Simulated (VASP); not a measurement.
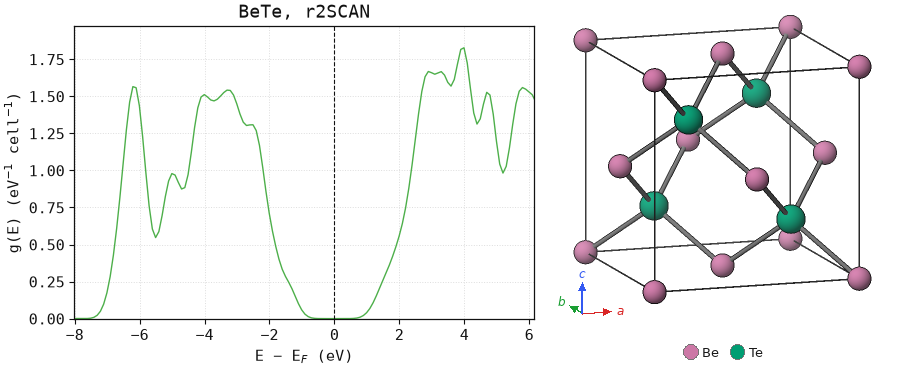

Density of states, beside the structure. Energies are counted from the Fermi level, put mid-gap where there is a gap. The DOS curve is built from the levels of the k mesh with Gaussians 0.55 eV wide, which also blur the band edges; ripples of that width can come from the mesh.

The material is zincblende BeTe, space group F-43m (No. 216), 2 atoms in the primitive cell; cubic a = 5.612 Å.

Level of theory: r2SCAN, VASP PAW PBE potentials, release 64 (Be, Te), no spin polarisation, no spin-orbit coupling, 8×8×8 k mesh, 520 eV cutoff, Gaussian smearing of 0.03 eV; code VASP 6.6.1.

**Is there a gap at the Fermi level, and how wide?**

There is a gap; over the k points computed it is 2.31 eV (indirect; the smallest direct gap on the k mesh is 4.00 eV).

The PAW data sets were made with another functional. Spin-orbit coupling is left out, which matters for Te. LDA, GGA and most meta-GGA functionals understate gaps. The cell was derived from a database entry in an earlier step, so it needn't be the measured one.

Cost: the r2SCAN band structure behind this (2 atoms in its input) took 2.7 min on one MPI rank of Intel Xeon 6975P-C (Granite Rapids). Launch command: `mpirun -np 1 vasp_std > vasp.out`. The host was shared with other jobs, which can slow a run.
